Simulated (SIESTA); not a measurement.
# Energy of Bi₂Te₃ along an even scaling of the cell

System: Bi₂Te₃ (R-3m, 5 atoms in the cell).
Method: Kohn-Sham DFT of a periodic cell, PBEsol, PseudoDojo 0.4 standard, converted to PSML, no spin polarisation (SIESTA 5.4.2).

The 7 runs differ only in the geometry, by an even scaling of the cell at fixed fractional positions. The structure derives from an entry of the Crystallography Open Database.

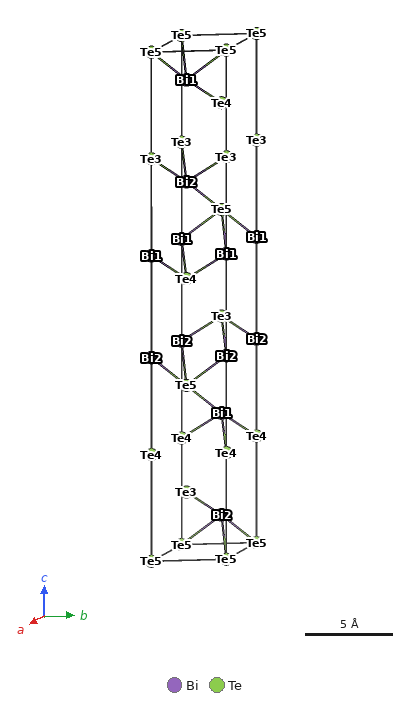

Figure 1. The structure of run 4 (ball-and-stick view of the cell 3 times as large as that of the calculation, set on its symmetry axes, seen slightly off an axis; atoms are numbered from 1 in the order of the input). An atom can appear more than once, as a periodic image.

### Input of run 4
```
SystemName                      Tellurobismuthite
SystemLabel                     Bi2Te3
NumberOfSpecies                 2
NumberOfAtoms                   5
%block ChemicalSpeciesLabel
  1  83 Bi
  2  52 Te
%endblock ChemicalSpeciesLabel

LatticeConstant                 1.0 Ang
%block LatticeVectors
     2.1930000000     1.2661291403    10.1656666667
    -2.1930000000     1.2661291403    10.1656666667
     0.0000000000    -2.5322582807    10.1656666667
%endblock LatticeVectors
AtomicCoordinatesFormat         Fractional
%block AtomicCoordinatesAndAtomicSpecies
     0.6000000000     0.6000000000     0.6000000000  1  Bi
     0.4000000000     0.4000000000     0.4000000000  1  Bi
     0.7905000000     0.7905000000     0.7905000000  2  Te
     0.2095000000     0.2095000000     0.2095000000  2  Te
     0.0000000000     0.0000000000     0.0000000000  2  Te
%endblock AtomicCoordinatesAndAtomicSpecies

%block kgrid.MonkhorstPack
    5   0   0  0.0
    0   5   0  0.0
    0   0   5  0.0
%endblock kgrid.MonkhorstPack
XC.Functional                   GGA
XC.Authors                      PBEsol
PAO.BasisSize                   DZP
PAO.EnergyShift                 0.003 Ry
Mesh.Cutoff                     500 Ry
OccupationFunction              FD
ElectronicTemperature           0.05 eV
MaxSCFIterations                120
SCF.MustConverge                false
SCF.Mixer.Method                Pulay
SCF.Mixer.Weight                0.25
SCF.Mixer.History               8
SCF.DM.Tolerance                5.0e-05
SCF.H.Tolerance                 1.0e-03 eV
WriteForces                     true
Charge.Mulliken                 end
%block PAO.Basis
  Bi 4
  n=6 0 2
    5.772 0.000
  n=6 1 2
    8.065 0.000
  n=5 2 2
    3.889 0.000
  n=6 2 1
    8.065
  Te 4
  n=5 0 2
    5.613 0.000
  n=5 1 2
    7.253 0.000
  n=4 2 2
    3.260 0.000
  n=5 2 1
    7.253
%endblock PAO.Basis
```

Command:
```bash
siesta < Bi2Te3.fdf > Bi2Te3.out 2>&1
```

Run 2 differs from it as follows:
```diff
-     2.1930000000     1.2661291403    10.1656666667
-    -2.1930000000     1.2661291403    10.1656666667
-     0.0000000000    -2.5322582807    10.1656666667
+     2.1633612316     1.2490171894    10.0282759508
+    -2.1633612316     1.2490171894    10.0282759508
+     0.0000000000    -2.4980343789    10.0282759508
```

### Results, with one run withheld

| run | volume per atom (Å³) | free energy per atom, from the lowest run given (meV) | pressure (GPa) | gap on the mesh (eV) |
| --- | --- | --- | --- | --- |
| 1 | 31.839 | 25.08 | 3.99 | 0.18 |
| 2 | 32.517 | ? | ? | ? |
| 3 | 33.194 | 3.09 | 1.31 | 0.22 |
| 4 | 33.871 | 0.00 | 0.18 | 0.23 |
| 5 | 34.549 | 1.39 | −0.82 | 0.25 |
| 6 | 35.226 | 6.85 | −1.74 | 0.26 |
| 7 | 35.904 | 15.92 | −2.52 | 0.27 |

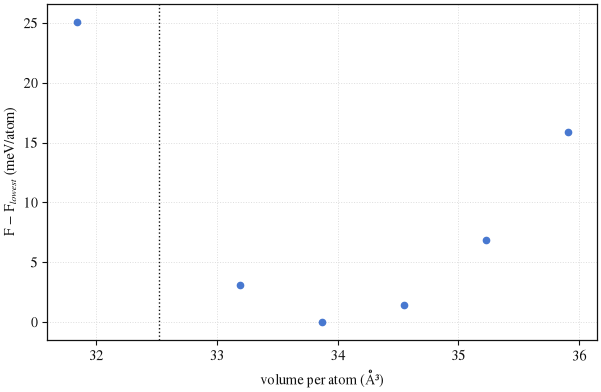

Figure 2. Free energy per atom of the runs given; the dotted line marks run 2.

Estimate the energy of run 2 from the others.

A cubic polynomial in V^(−2/3) (the Birch–Murnaghan form), fitted to the 6 runs given, misses them by at most 0.01 meV per atom. With x = V^(−2/3) − 0.09518 Å⁻², it reads F = −0.055107 − 349.31 x + 1.3788e+06 x² + 4.424e+06 x³ (meV per atom). At run 2 it gives 11.25 meV per atom, and the run itself gives 11.26. The slope of the fit gives a pressure −dF/dV of 2.57 GPa there, and the run prints 2.58 GPa. The fit has its minimum at 33.987 Å³ per atom, where V d²F/dV² gives 52.5 GPa. Cell shape and fractional positions are held, so this is the stiffness under even scaling; the relaxed bulk modulus wasn't computed and can be far lower in a crystal of layers, chains or molecules like this one. The gap on the mesh goes, without turning, from 0.18 eV in run 1 to 0.27 eV in run 7; run 2 has 0.20 eV. These are gaps of this functional on this mesh, which can miss the band edges; they aren't the measured gap.

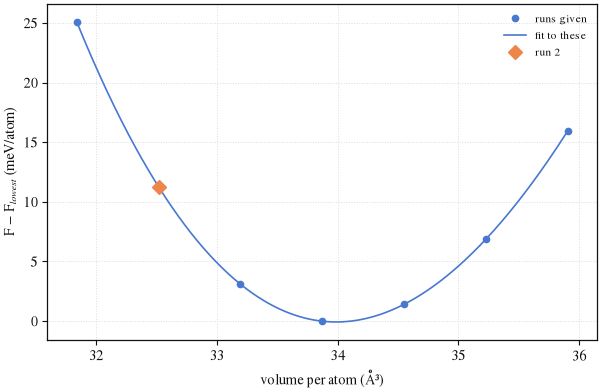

Figure 3. The fit and the withheld run.

### Some lines of the output (run 2)
```
[...]
outcell: Cell volume (Ang**3)        :    162.5829
stepf: Fermi-Dirac step function
siesta: Etot    =    -13002.461150
siesta: FreeEng =    -13002.461275
        iscf     Eharris(eV)        E_KS(eV)     FreeEng(eV)     dDmax    Ef(eV) dHmax(eV)
siesta: E_KS(eV) =           -13003.2587
siesta: E_KS - E_eggbox =    -13003.2587
siesta: Etot    =    -13003.258737
siesta: FreeEng =    -13003.259360
siesta:         Fermi =      -3.923049
siesta: Cell volume =        162.582944 Ang**3
    Orbital volume contribution        =           5.064355 eV
```

Notes: Points of doubt noted for this run: mulliken charges of long orbitals. Spin–orbit coupling is left out, which matters for Bi. With a small basis of atomic orbitals these values can differ much from converged plane-wave results.

Run times: 6 of the runs behind this (PBEsol single point; inputs of 5 atoms) took 5.3 to 6.2 min of wall time each (median 5.8 min), on one thread of Arm Neoverse V1. Launch command of the longest: `siesta Bi2Te3.fdf > Bi2Te3.out 2>&1`. The hosts were shared with other jobs.
